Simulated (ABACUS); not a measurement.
# Electronic-structure run of MgO

MgO (Fm-3m, 2 atoms in the cell), computed with Kohn-Sham DFT of a periodic cell, revTPSS, SG15 ONCV 1.2 PBE, no spin polarisation (ABACUS 3.10.1).

The structure derives from a Materials Project entry. It belongs to a series of runs on one base structure; here: bands on the converged density.

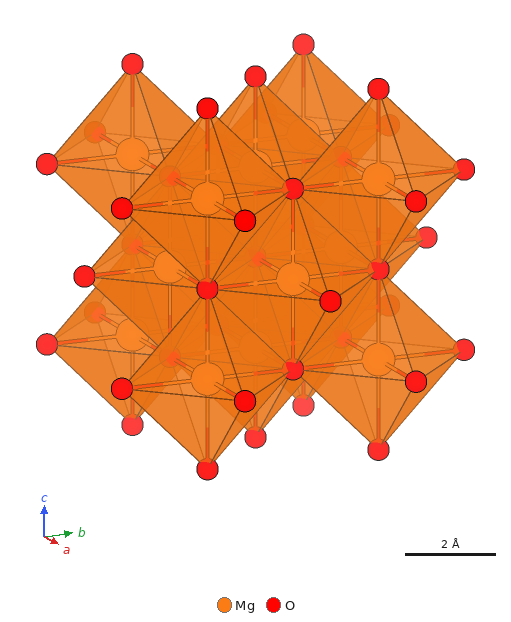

Figure 1. The input geometry (polyhedral view of the cell 4 times as large as that of the calculation, set on its symmetry axes, seen slightly off an axis; polyhedra are completed across the faces of the cell).

**The input**
```
INPUT_PARAMETERS
suffix              MgO
calculation         nscf
basis_type          pw
pseudo_dir          ./
symmetry            -1
dft_functional      MGGA_X_REVTPSS+MGGA_C_REVTPSS
ecutwfc             97.0
pseudo_rcut         10
nspin               1
nbands              18
ks_solver           dav
smearing_method     fd
smearing_sigma      0.00367493
scf_thr             1e-08
scf_nmax            100
mixing_type         broyden
mixing_beta         0.7
mixing_tau          1
init_chg            file
pw_diag_thr         1e-07
out_band            1
kpar                4
```

**File STRU**
```
ATOMIC_SPECIES
Mg 24.3050 Mg_ONCV_PBE-1.2.upf
O 15.9990 O_ONCV_PBE-1.2.upf

LATTICE_CONSTANT
1.8897261246

LATTICE_VECTORS
0.0000000000 2.0970013927 2.0970013927
2.0970013927 0.0000000000 2.0970013927
2.0970013927 2.0970013927 0.0000000000

ATOMIC_POSITIONS
Direct

Mg
0.0
1
0.0000000000 0.0000000000 0.0000000000 1 1 1

O
0.0
1
0.5000000000 0.5000000000 0.5000000000 1 1 1
```

**File KPT**
```
K_POINTS
12
Line
0.00000000 0.00000000 0.00000000 10 // G
0.50000000 0.00000000 0.50000000 10 // X
0.50000000 0.25000000 0.75000000 10 // W
0.37500000 0.37500000 0.75000000 10 // K
0.00000000 0.00000000 0.00000000 10 // G
0.50000000 0.50000000 0.50000000 10 // L
0.62500000 0.25000000 0.62500000 10 // U
0.50000000 0.25000000 0.75000000 10 // W
0.50000000 0.50000000 0.50000000 10 // L
0.37500000 0.37500000 0.75000000 1 // K
0.62500000 0.25000000 0.62500000 10 // U
0.50000000 0.00000000 0.50000000 1 // X
```

Run as:
```bash
OMP_NUM_THREADS=1 mpirun -np 4 abacus > log
```

**Output**
```
ABACUS v3.10.1

               Atomic-orbital Based Ab-initio Computation at UStc

 ------------------------------------------------------------------------------------

 READING GENERAL INFORMATION
                           global_out_dir = OUT.MgO/
                           global_in_card = INPUT
                               pseudo_dir = ./
                              orbital_dir =
                                    DSIZE = 4
                                    GSIZE = 1

 READING UNITCELL INFORMATION
                                    ntype = 2
                  lattice constant (Bohr) = 1.88973
              lattice constant (Angstrom) = 1

 READING ATOM TYPE 1
                               atom label = Mg
                      L=0, number of zeta = 1
                      L=1, number of zeta = 1
                      L=2, number of zeta = 1
             number of atom for this type = 1

 READING ATOM TYPE 2
                               atom label = O
                      L=0, number of zeta = 1
                      L=1, number of zeta = 1
                      L=2, number of zeta = 1
             number of atom for this type = 1

                        TOTAL ATOM NUMBER = 2
DIRECT COORDINATES
    atom                   x                   y                   z     mag                  vx                  vy                  vz
taud_Mg1            0.0000000000        0.0000000000        0.0000000000  0.0000        0.0000000000        0.0000000000        0.0000000000
taud_O1            0.5000000000        0.5000000000        0.5000000000  0.0000        0.0000000000        0.0000000000        0.0000000000

                          Volume (Bohr^3) = 124.458
                             Volume (A^3) = 18.4427

 Lattice vectors: (Cartesian coordinate: in unit of a_0)
                   +0              +2.097              +2.097
               +2.097                  +0              +2.097
               +2.097              +2.097                  +0
 Reciprocal vectors: (Cartesian coordinate: in unit of 2 pi/a_0)
            -0.238436           +0.238436           +0.238436
            +0.238436           -0.238436           +0.238436
            +0.238436           +0.238436           -0.238436
 The esolver type has been set to : ksdft_pw

                PAO radial cut off (Bohr) = 10

 Read in pseudopotential file is Mg_ONCV_PBE-1.2.upf
                     pseudopotential type = NC
          exchange-correlation functional = PBE
                 nonlocal core correction = 0
                        valence electrons = 10
                                     lmax = 1
                           number of zeta = 0
                     number of projectors = 4
                           L of projector = 0
                           L of projector = 0
                           L of projector = 1
                           L of projector = 1
 XC functional updated to : MGGA_X_REVTPSS+MGGA_C_REVTPSS
          exchange-correlation functional = MGGA_X_REVTPSS+MGGA_C_REVTPSS
                PAO radial cut off (Bohr) = 10

 Read in pseudopotential file is O_ONCV_PBE-1.2.upf
                     pseudopotential type = NC
          exchange-correlation functional = PBE
                 nonlocal core correction = 0
                        valence electrons = 6
                                     lmax = 1
                           number of zeta = 0
                     number of projectors = 4
                           L of projector = 0
                           L of projector = 0
                           L of projector = 1
                           L of projector = 1
 XC functional updated to : MGGA_X_REVTPSS+MGGA_C_REVTPSS
          exchange-correlation functional = MGGA_X_REVTPSS+MGGA_C_REVTPSS
     initial pseudo atomic orbital number = 0

 SETUP THE ELECTRONS NUMBER
            electron number of element Mg = 10
      total electron number of element Mg = 10
             electron number of element O = 6
       total electron number of element O = 6
            AUTOSET number of electrons:  = 16
                           occupied bands = 8
                                   NBANDS = 18
                                   NLOCAL = 18

%%%%%%%%%%%%%%%%%%%%%%%%%%%%%%%%%%%%%%%%%%%%%%%%%%%%%%%%%%%%%%%%%%%%%%%%%%%%%%%%%%%%%%%%%%%%%%%%%%%%%%%%%%
 Warning: the number of valence electrons in pseudopotential > 2 for Mg: [Ne] 3s2
 Pseudopotentials with additional electrons can yield (more) accurate outcomes, but may be less efficient.
 If you're confident that your chosen pseudopotential is appropriate, you can safely ignore this warning.
%%%%%%%%%%%%%%%%%%%%%%%%%%%%%%%%%%%%%%%%%%%%%%%%%%%%%%%%%%%%%%%%%%%%%%%%%%%%%%%%%%%%%%%%%%%%%%%%%%%%%%%%%%

 SETUP THE PLANE WAVE BASIS
 energy cutoff for charge/potential (unit:Ry) = 388
            fft grid for charge/potential = [ 36, 36, 36 ]
                        fft grid division = [ 1, 1, 1 ]
        big fft grid for charge/potential = [ 36, 36, 36 ]
                                     nbxx = 46656
                                     nrxx = 46656

 SETUP PLANE WAVES FOR CHARGE/POTENTIAL
                    number of plane waves = 16145
                         number of sticks = 847

 PARALLEL PW FOR CHARGE/POTENTIAL
     PROC   COLUMNS(POT)             PW
        1            847          16145
 --------------- sum -------------------
        1            847          16145
                            number of |g| = 208
                                  max |g| = 35.0206
                                  min |g| = 0

----------- Double Check Mixing Parameters Begin ------------
mixing_type: broyden
mixing_beta: 0.7
mixing_gg0: 1
mixing_gg0_min: 0.1
mixing_ndim: 8
----------- Double Check Mixing Parameters End ------------

 SETUP K-POINTS
                                    nspin = 1
                                   nkstot = 102
K-POINTS DIRECT COORDINATES
 KPOINTS    DIRECT_X    DIRECT_Y    DIRECT_Z  WEIGHT
       1  0.00000000  0.00000000  0.00000000  1.0000
       2  0.05000000  0.00000000  0.05000000  1.0000
       3  0.10000000  0.00000000  0.10000000  1.0000
       4  0.15000000  0.00000000  0.15000000  1.0000
       5  0.20000000  0.00000000  0.20000000  1.0000
       6  0.25000000  0.00000000  0.25000000  1.0000
       7  0.30000000  0.00000000  0.30000000  1.0000
       8  0.35000000  0.00000000  0.35000000  1.0000
       9  0.40000000  0.00000000  0.40000000  1.0000
      10  0.45000000  0.00000000  0.45000000  1.0000
      11  0.50000000  0.00000000  0.50000000  1.0000
      12  0.50000000  0.02500000  0.52500000  1.0000
      13  0.50000000  0.05000000  0.55000000  1.0000
      14  0.50000000  0.07500000  0.57500000  1.0000
      15  0.50000000  0.10000000  0.60000000  1.0000
      16  0.50000000  0.12500000  0.62500000  1.0000
      17  0.50000000  0.15000000  0.65000000  1.0000
      18  0.50000000  0.17500000  0.67500000  1.0000
      19  0.50000000  0.20000000  0.70000000  1.0000
      20  0.50000000  0.22500000  0.72500000  1.0000
      21  0.50000000  0.25000000  0.75000000  1.0000
      22  0.48750000  0.26250000  0.75000000  1.0000
      23  0.47500000  0.27500000  0.75000000  1.0000
      24  0.46250000  0.28750000  0.75000000  1.0000
      25  0.45000000  0.30000000  0.75000000  1.0000
      26  0.43750000  0.31250000  0.75000000  1.0000
      27  0.42500000  0.32500000  0.75000000  1.0000
      28  0.41250000  0.33750000  0.75000000  1.0000
      29  0.40000000  0.35000000  0.75000000  1.0000
      30  0.38750000  0.36250000  0.75000000  1.0000
[... 72 further k points ...]

           k-point number in this process = 26
       minimum distributed K point number = 25

[... K-POINTS CARTESIAN COORDINATES: 26 rows ...]

[... K-POINTS DIRECT COORDINATES: 26 rows ...]

 SETUP PLANE WAVES FOR WAVE FUNCTIONS
     energy cutoff for wavefunc (unit:Ry) = 97
              fft grid for wave functions = [ 36, 36, 36 ]
                    number of plane waves = 2637
                         number of sticks = 253

 PARALLEL PW FOR WAVE FUNCTIONS
     PROC   COLUMNS(POT)             PW
        1            253           2637
 --------------- sum -------------------
        1            253           2637

 SETUP NONLOCAL PSEUDOPOTENTIALS IN PLANE WAVE BASIS
 Mg non-local projectors:
 projector 1 L=0
 projector 2 L=0
 projector 3 L=1
 projector 4 L=1
 O non-local projectors:
 projector 1 L=0
 projector 2 L=0
 projector 3 L=1
 projector 4 L=1
      TOTAL NUMBER OF NONLOCAL PROJECTORS = 16

 Init Non-Local PseudoPotential table :
 Init Non-Local-Pseudopotential done.

                                     npwx = 2044

 -------------------------------------------
 NONSELF-CONSISTENT
 -------------------------------------------
                                 init_chg = file
 try to read charge from file
 Read in the charge density: OUT.MgO//MgO-CHARGE-DENSITY.restart
 try to read kinetic energy density from file
 Read in the kinetic energy density: OUT.MgO//MgO-TAU-DENSITY.restart

 PW ALGORITHM --------------- ION=   1  ELEC=   1--------------------------------
 k(1/102) Iter steps (avg)=10 threshold=1e-07
 k(2/102) Iter steps (avg)=10 threshold=1e-07
 k(3/102) Iter steps (avg)=10 threshold=1e-07
 k(4/102) Iter steps (avg)=10 threshold=1e-07
 k(5/102) Iter steps (avg)=11 threshold=1e-07
 k(6/102) Iter steps (avg)=12 threshold=1e-07
 k(7/102) Iter steps (avg)=13 threshold=1e-07
 k(8/102) Iter steps (avg)=19 threshold=1e-07
 k(9/102) Iter steps (avg)=25 threshold=1e-07
 k(10/102) Iter steps (avg)=20 threshold=1e-07
 k(11/102) Iter steps (avg)=18 threshold=1e-07
 k(12/102) Iter steps (avg)=19 threshold=1e-07
 k(13/102) Iter steps (avg)=20 threshold=1e-07
 k(14/102) Iter steps (avg)=24 threshold=1e-07
 k(15/102) Iter steps (avg)=26 threshold=1e-07
 k(16/102) Iter steps (avg)=23 threshold=1e-07
 k(17/102) Iter steps (avg)=21 threshold=1e-07
 k(18/102) Iter steps (avg)=18 threshold=1e-07
 k(19/102) Iter steps (avg)=20 threshold=1e-07
 k(20/102) Iter steps (avg)=18 threshold=1e-07
 k(21/102) Iter steps (avg)=16 threshold=1e-07
 k(22/102) Iter steps (avg)=19 threshold=1e-07
 k(23/102) Iter steps (avg)=16 threshold=1e-07
 k(24/102) Iter steps (avg)=18 threshold=1e-07
 k(25/102) Iter steps (avg)=16 threshold=1e-07
 k(26/102) Iter steps (avg)=19 threshold=1e-07
[... levels at 26 k points of this process ...]

 Density error is 0.00000000000
                          Error Threshold = 1.00000000000e-07
----------------------------------------------------------
     Energy           Rydberg                 eV
----------------------------------------------------------
 E_KohnSham     -140.7067577410      -1914.4136523837
 E_KS(sigma->0) -140.7067577410      -1914.4136523837
 E_Harris       -140.7067577410      -1914.4136523837
 E_band         -20.9227605695       -284.6687616351
 E_one_elec     -55.8321954593       -759.6359900962
 E_Hartree      31.3627511601        426.7121207330
 E_xc           -21.0625477508       -286.5706638074
 E_Ewald        -95.1747656910       -1294.9191192131
 E_entropy(-TS) 0.0000000000         0.0000000000
 E_descf        0.0000000000         0.0000000000
 E_exx          0.0000000000         0.0000000000
 E_Fermi        0.8714875100         11.8571958717
----------------------------------------------------------

 charge density convergence is achieved
 final etot is -1914.4136524 eV
 EFERMI = 11.857195872 eV

 STATE ENERGY(eV) AND OCCUPATIONS    NSPIN == 1
 1/26 kpoint (Cartesian) = 0.0000 0.0000 0.0000 (1989 pws)
       1       -63.7597      0.0196078
       2       -30.3623      0.0196078
       3       -30.3623      0.0196078
       4       -30.3623      0.0196078
       5       -8.98315      0.0196078
       6        8.82817      0.0196078
       7        8.82817      0.0196078
       8        8.82817      0.0196078
       9        13.9724    8.32556e-21
      10        25.0920        0.00000
      11        25.0920        0.00000
      12        25.0920        0.00000
      13        28.3997        0.00000
      14        31.2675        0.00000
      15        31.2675        0.00000
      16        34.2699        0.00000
      17        34.2699        0.00000
      18        34.2699        0.00000

 2/26 kpoint (Cartesian) = 0.0000 0.023844 0.0000 (2025 pws)
       1       -63.7594      0.0196078
       2       -30.3644      0.0196078
       3       -30.3630      0.0196078
       4       -30.3630      0.0196078
       5       -8.94579      0.0196078
       6        8.62355      0.0196078
       7        8.78737      0.0196078
       8        8.78737      0.0196078
       9        14.2038    8.13087e-23
      10        24.4456        0.00000
      11        25.1884        0.00000
      12        25.1884        0.00000
      13        29.2173        0.00000
      14        30.5998        0.00000
      15        31.3474        0.00000
      16        34.3851        0.00000
      17        34.3851        0.00000
      18        34.8656        0.00000

 3/26 kpoint (Cartesian) = 0.0000 0.047687 0.0000 (2017 pws)
       1       -63.7585      0.0196078
       2       -30.3706      0.0196078
       3       -30.3651      0.0196078
       4       -30.3651      0.0196078
       5       -8.83703      0.0196078
       6        8.10778      0.0196078
       7        8.67157      0.0196078
       8        8.67157      0.0196078
       9        14.8024    5.13540e-28
      10        23.2721        0.00000
      11        25.4642        0.00000
      12        25.4642        0.00000
      13        29.2842        0.00000
      14        30.9043        0.00000
      15        31.5862        0.00000
      16        34.7336        0.00000
      17        34.7336        0.00000
      18        35.9605        0.00000

 4/26 kpoint (Cartesian) = 0.0000 0.071531 0.0000 (2009 pws)
       1       -63.7571      0.0196078
       2       -30.3799      0.0196078
       3       -30.3684      0.0196078
       4       -30.3684      0.0196078
       5       -8.66683      0.0196078
       6        7.45073      0.0196078
       7        8.49840      0.0196078
       8        8.49840      0.0196078
       9        15.6026    5.75744e-35
      10        22.0991        0.00000
      11        25.8822        0.00000
      12        25.8822        0.00000
      13        27.8358        0.00000
      14        31.9817        0.00000
      15        32.9330        0.00000
      16        35.3208        0.00000
      17        35.3208        0.00000
      18        37.0046        0.00000

 5/26 kpoint (Cartesian) = 0.0000 0.095374 0.0000 (2001 pws)
       1       -63.7553      0.0196078
       2       -30.3912      0.0196078
       3       -30.3726      0.0196078
       4       -30.3726      0.0196078
       5       -8.45100      0.0196078
       6        6.77318      0.0196078
       7        8.29146      0.0196078
       8        8.29146      0.0196078
       9        16.4861    1.21901e-42
      10        21.0417    3.28462e-82
      11        26.3909        0.00000
      12        26.3909        0.00000
      13        26.4130        0.00000
      14        32.5288        0.00000
      15        35.1881        0.00000
      16        36.1461        0.00000
      17        36.1461        0.00000
      18        37.7322        0.00000

 6/26 kpoint (Cartesian) = 0.0000 0.11922 0.0000 (2020 pws)
       1       -63.7534      0.0196078
       2       -30.4032      0.0196078
       3       -30.3772      0.0196078
       4       -30.3772      0.0196078
       5       -8.21020      0.0196078
       6        6.14544      0.0196078
       7        8.07511      0.0196078
       8        8.07511      0.0196078
       9        17.3758    2.28148e-50
      10        20.1315    2.64423e-74
      11        25.1025        0.00000
      12        26.9353        0.00000
      13        26.9353        0.00000
      14        33.2186        0.00000
      15        37.1852        0.00000
      16        37.1852        0.00000
      17        37.6374        0.00000
      18        37.9120        0.00000

[... levels at 20 further k points ...]

 --------------------------------------------
 !FINAL_ETOT_IS -1914.413652383656 eV
 --------------------------------------------

 Output bands in file: OUT.MgO/BANDS_1.dat
```

**Standard output**
```
ABACUS v3.10.1

               Atomic-orbital Based Ab-initio Computation at UStc

 dft_functional readin is: MGGA_X_REVTPSS+MGGA_C_REVTPSS
 dft_functional in pseudopot file is: PBE
 Please make sure this is what you need
 dft_functional readin is: MGGA_X_REVTPSS+MGGA_C_REVTPSS
 dft_functional in pseudopot file is: PBE
 Please make sure this is what you need

%%%%%%%%%%%%%%%%%%%%%%%%%%%%%%%%%%%%%%%%%%%%%%%%%%%%%%%%%%%%%%%%%%%%%%%%%%%%%%%%%%%%%%%%%%%%%%%%%%%%%%%%%
 Warning: the number of valence electrons in pseudopotential > 2 for Mg: [Ne] 3s2
 Pseudopotentials with additional electrons can yield (more) accurate outcomes, but may be less efficient.
 If you're confident that your chosen pseudopotential is appropriate, you can safely ignore this warning.
%%%%%%%%%%%%%%%%%%%%%%%%%%%%%%%%%%%%%%%%%%%%%%%%%%%%%%%%%%%%%%%%%%%%%%%%%%%%%%%%%%%%%%%%%%%%%%%%%%%%%%%%%

 UNIFORM GRID DIM        : 36 * 36 * 36
 UNIFORM GRID DIM(BIG)   : 36 * 36 * 36
func,idMGGA_X_REVTPSS 212
func,idMGGA_C_REVTPSS 241
 ---------------------------------------------------------
 ---------------------------------------------------------
 SPIN    KPOINTS         PROCESSORS  THREADS
 1       102             4           4
 ---------------------------------------------------------
 Use plane wave basis
 ---------------------------------------------------------
 ELEMENT NATOM       XC
 Mg      1
 O       1
 ---------------------------------------------------------
 Initial plane wave basis and FFT box
 ---------------------------------------------------------
 -------------------------------------------
 NONSELF-CONSISTENT :
 -------------------------------------------
 START CHARGE      : file
 ITER       ETOT/eV          EDIFF/eV         DRHO         DKIN     TIME/s
 DA1     -1.91441365e+03   0.00000000e+00   0.0000e+00   0.0000e+00  14.30
```

**Key numbers**

```tsv
quantity	value
outcome	converged
space group (tolerance 0.01 Å)	Fm-3m (225)
electrons treated	16
Fermi energy of the self-consistent step	11.906 eV
gap on the band path	5.14 eV
hardware	4 threads of Intel Xeon (Granite Rapids), 16 GiB of memory available, shared host
wall time	15 s (CPU time 58 s)
peak memory	0.36 GiB
```
